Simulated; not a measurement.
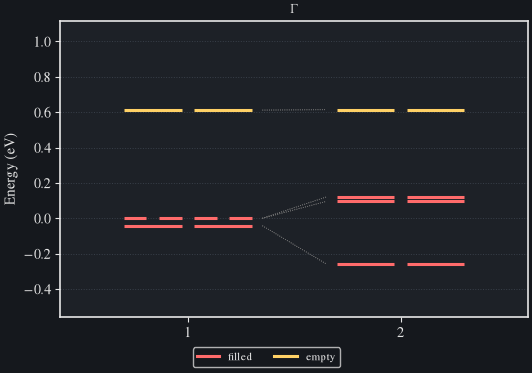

Levels at Γ, each bar one state with spin counted. Zero is the valence top without spin-orbit coupling, and the two sets are aligned on the mean of the six top valence states at Γ.

System: wurtzite CdSe, space group P6_3mc, 4 atoms in the cell, relaxed with r2SCAN; a = 4.341 Å, c = 7.077 Å (hexagonal axes). Run without spin-orbit coupling: PBE, built-in PAW set, 12×12×4 k mesh, 420 eV cutoff, Fermi-Dirac smearing of 0.02 eV. Run with it: PBE, built-in PAW set, 12×12×4 k mesh, 420 eV cutoff, Fermi-Dirac smearing of 0.02 eV. Neither carries moments.

Which column includes spin-orbit coupling?

Column 2: it splits levels that are degenerate in column 1.

How does spin-orbit coupling change the valence top at Γ?

Without it a twofold level lies 0.042 eV above a single one. The coupling mixes them into three pairs, the lower two 0.025 and 0.378 eV under the top one.

What happens to the direct gaps?

The vertical gap goes from 0.61 to 0.49 eV at Γ.

And the smallest gap over all k points computed?

It narrows from 0.61 eV (valence top at Γ, conduction bottom at Γ) to 0.49 eV.

LDA, GGA and most meta-GGA functionals understate gaps.

Of two timed runs behind this (inputs of 4 atoms), the shorter took 44 s of wall time and the longer 2.7 min, on 2 threads (processor not recorded). For example: PBE band structure, 44 s. Launch command: `dft run input.yaml --threads 2 --pin off --max-ram 2211MiB --backend cpu --events-out ev --progress --plain --runs-dir out`. The program was a development build.
